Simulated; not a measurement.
# Ta₄N₅: what the fields show

The calculation's input:

```
crystal:
  lattice:
    - [-3.4239466139, 3.4239466139, 2.133835574]
    - [3.4239466139, -3.4239466139, 2.133835574]
    - [3.4239466139, 3.4239466139, -2.133835574]
  atoms:
    - { symbol: Ta, position: [0.7843847855, 0.6048724996, 0.389257285] }
    - { symbol: Ta, position: [0.3951275004, 0.7843847855, 0.1795122859] }
    - { symbol: Ta, position: [0.6048724996, 0.2156152145, 0.8204877141] }
    - { symbol: Ta, position: [0.2156152145, 0.3951275004, 0.610742715] }
    - { symbol: "N", position: [0.5, 0.5, 0.0] }
    - { symbol: "N", position: [0.9081725663, 0.3059167653, 0.2140893317] }
    - { symbol: "N", position: [0.6940832347, 0.9081725663, 0.602255801] }
    - { symbol: "N", position: [0.3059167653, 0.0918274337, 0.397744199] }
    - { symbol: "N", position: [0.0918274337, 0.6940832347, 0.7859106683] }
basis:
  ecutwfc: 420
kpoints:
  mp_grid: { grid: [10, 10, 10] }
hamiltonian:
  xc: pbesol
scf:
  occupations: { method: gaussian, width: 0.1 }
output:
  forces: true
  stress: true
  eigenvalues: true
  write_density: true
  write_potential: true
  elf: true
  volumetric_format: npy
relax:
  adjacent_minimum: "off"
  f_tol: 0.008
  max_steps: 50
  cell: { stress_tol: 0.08, p_target: -1.0 }
```

Launched as:

```sh
dft run input.yaml --threads 2 --pin off --max-ram 5120MiB --backend cpu --events-out ev --progress --plain --runs-dir out
```

Below, planes, directions and counts refer to the conventional cell (a = 6.83 Å, b = 6.83 Å, c = 4.26 Å, α = 90.00°, β = 90.00°, γ = 90.00°).

The fields are those of the run's last geometry, not of the input's.

Space group I4/m; a cell that goes back to a database of computed crystals (as listed there, or changed since), not necessarily the ambient phase; computed without spin polarisation.

Theory: DFT PBEsol, scalar-relativistic, plane waves, PAW.

In a PAW calculation such maps are meaningful between the atoms, not at the nuclei.

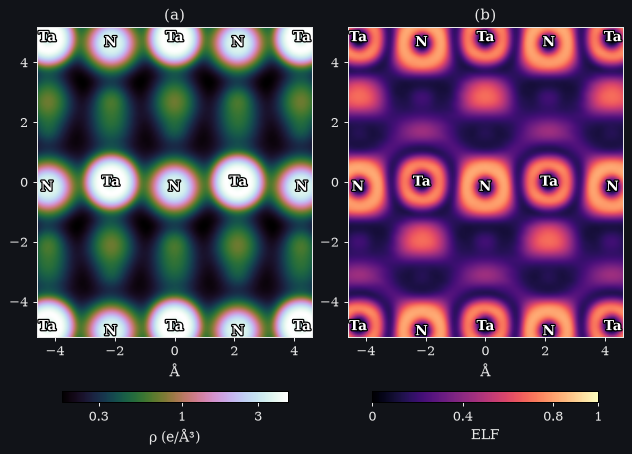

Figure 1. (a) valence pseudo-density; (b) ELF on the (110) plane of the conventional cell.

Question: Describe what can be read from this map.

Answer: Atoms in the plane: Ta and N.
Atoms just off the plane (N, 0.8 Å away) can leave unmarked features too.
Ta–N (2.14 Å): the density is about 0.65 e/Å³ at the midpoint; the ELF peaks at about 0.80 in the valence shell of N, 0.6 Å from its nucleus, and is about 0.20 at the midpoint; no shared electron pair shows on this line.
Between the atoms the lowest density in this plane is 0.18 e/Å³.
The features right at Ta lie inside the PAW spheres, where the map follows smoothed inner orbitals and isn't to be read closely.

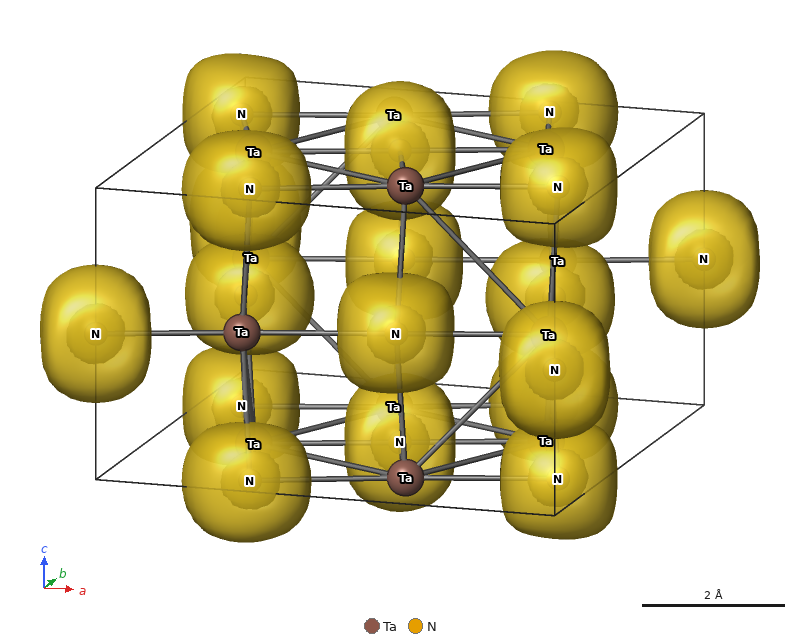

Figure 2. Isosurface of the electron localisation function at 0.65 (yellow), seen slightly off an axis. Core shells and regions of very low density are left out. Sticks mark near contacts.

Question: Where are the electrons localised?

Answer: The surface consists of ten regions wrapped around N (the valence shell of each), counted in one cell of 18 atoms. Any copies at cell faces, edges or corners count once. Along the contacts the grid gives the following. Ta–N (2.07 Å): the ELF peaks at about 0.80 in the valence shell of N, 0.6 Å from its nucleus, and drops to about 0.20 between the two atoms; no localised pair shows between them. Ta–Ta (2.93 Å): the ELF is about 0.30 at the midpoint.

Question: Does the calculation give a band gap?

Answer: It has no gap at the Fermi level in this calculation; for some compounds with open d or f shells that is a failure of the functional, or of the magnetic order tried, and not a property.

The run behind this (9 atoms in its input) took 1.8 min (wall time) on 2 threads of Intel Xeon Platinum 8259CL (Skylake/Cascade Lake), with a peak memory of 0.83 GiB. The host was shared, and the program was a development build.
